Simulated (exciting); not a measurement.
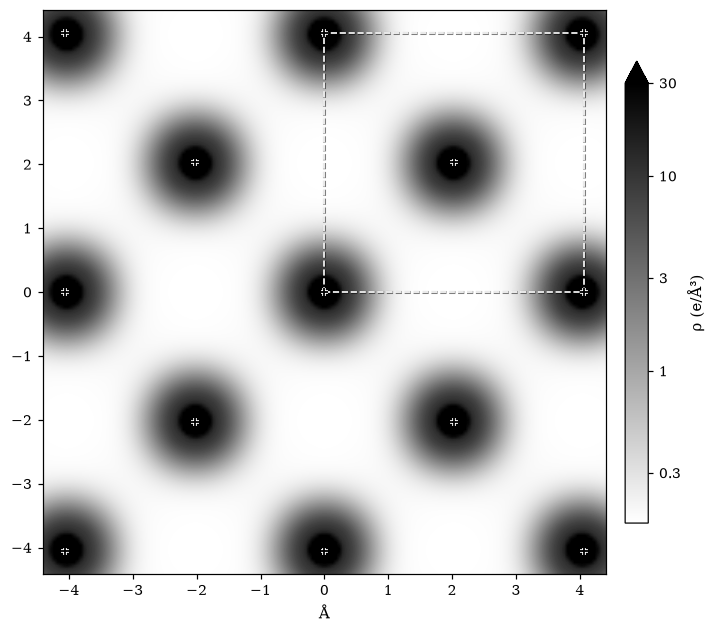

The total electron density on a plane through atoms (crosses mark nuclei in the plane).

Theory: exciting sodium, Kohn-Sham DFT of a periodic cell, LDA, all-electron LAPW+lo, shipped species files.

Candidates:
A. Ti, a = 4.06 Å, b = 4.06 Å, c = 4.06 Å, α = 90.00°, β = 90.00°, γ = 90.00°. Space group Fm-3m.
B. AlCu, a = 2.94 Å, b = 3.00 Å, c = 3.06 Å, α = 90.84°, β = 90.36°, γ = 91.86°. Space group P-1; a cell that goes back to a database of computed crystals (as listed there, or changed since), not necessarily the ambient phase.

Q: Which system is this?

A: Candidate A: Ti on the (010) plane of the conventional cell, which holds Ti. Ti–Ti (2.87 Å): the density is about 0.2 e/Å³ at the midpoint.

Time and hardware: of two timed runs behind this, the shorter took 36 s of wall time and the longer 1.9 min, on one thread of Arm Neoverse V1 or Intel Xeon 6975P-C (Granite Rapids). The hosts were shared, so the times are rough.
